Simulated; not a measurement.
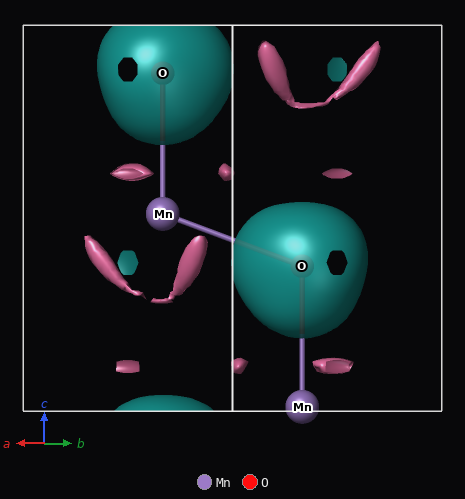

Figure. MnO. Density of the crystal less the sum of free-atom densities: teal surfaces at +0.05 and pink ones at −0.05 e/Å³, in the conventional cell seen along [110] (the regions close to the nuclei are left out). Cores are masked to 0.9 Å (Mn) and 0.6 Å (O).

Space group P6_3mc; not relaxed (largest force 0.9 eV/Å); the calculation finds a residual pressure of about 11 GPa at this fixed cell; spin-polarised. Net moment 10.0 μB in the 4-atom cell of the calculation; not all magnetic orders were tried. Effective Hubbard U: 3.9 eV on Mn d. Another magnetic order may lie lower.

All numbers below come from an electronic-structure code, DFT PBE+U, scalar-relativistic, plane waves, PAW.

In a PAW calculation such maps are meaningful between the atoms, not at the nuclei.

```xyz
4
Lattice="3.3717 0.0000 0.0000 -1.6859 2.9200 0.0000 0.0000 0.0000 5.3855" Properties=species:S:1:pos:R:3 pbc="T T T"
Mn    0.0000    1.9467    0.0590
Mn    1.6859    0.9733    2.7518
O     0.0000    1.9467    2.0221
O     1.6859    0.9733    4.7148
```

### Read the map: where is density gained and where lost?

Mn–O (1.96 Å): Δρ is +0.06 e/Å³ at the midpoint (close to a masked core, so read it with care). Mn–Mn (3.32 Å): Δρ is +0.006 e/Å³ at the midpoint. Over the whole cell, outside the masked cores, the largest gain lies at the edge of the masked core of O, and the largest loss, 0.05 e/Å³, lies 1.0 Å from a manganese nucleus and 1.6 Å from an oxygen one. In all about 0.27 e an atom is rearranged against the free atoms. Bader charges: Mn +1.41 and O −1.41 e.

The SCF state may not be the lowest one: other magnetic or orbital orders weren't excluded.

Time and hardware: the run behind this (4 atoms in its input) took 98 s (wall time) on 2 threads of AMD EPYC (Zen 3), with a peak memory of 0.55 GiB. Command: `dft run input.yaml --threads 2 --pin off --max-ram 4096MiB --backend cpu --events-out ev --progress --plain --runs-dir out`. The host was shared with other jobs. The program was a development build.
